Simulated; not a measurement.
System: C.

Space group C2/m; the calculation finds a residual pressure of about −4 GPa at this fixed cell. This isn't the usual form at ambient conditions. The cell comes from a database of computed structures, not from a measurement.

```xyz
4
Lattice="4.2546 0.0000 0.0000 0.0000 2.4566 0.0000 -1.3791 0.0000 3.5028" Properties=species:S:1:pos:R:3 pbc="T T T"
C     1.4182    1.2283    0.0003
C     3.5455    0.0000    0.0003
C    -0.6700    0.0000    3.5025
C     1.4574    1.2283    3.5025
```

Level of theory: DFT LDA, scalar-relativistic, plane waves, PAW.

**What will a map of ρ − Σ ρ(atoms) show?**

C–C (1.42 Å): Δρ is +0.62 e/Å³ at the midpoint, where it peaks: a build-up of bond charge.
Over the whole cell, outside the masked cores, the largest gain lies in the shortest C–C contact, between the masked cores, and the largest loss, 0.13 e/Å³, lies 1.4 Å from a carbon nucleus.
In all about 0.27 e an atom is rearranged against the free atoms.

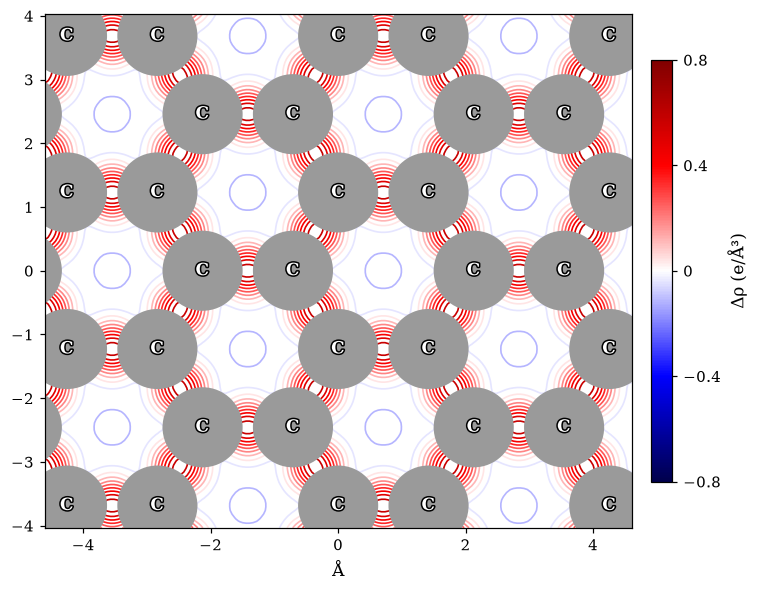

Computed deformation density: a map on the (001) plane of the conventional cell, with grey discs over the atomic cores.

Cores are masked to 0.6 Å (C).

In a PAW calculation such maps are meaningful between the atoms, not at the nuclei.

Run time: 7.1 s on 2 threads of AMD EPYC 9R45 96-Core Processor (Zen 5), with other jobs on the host, peak memory 0.47 GiB.
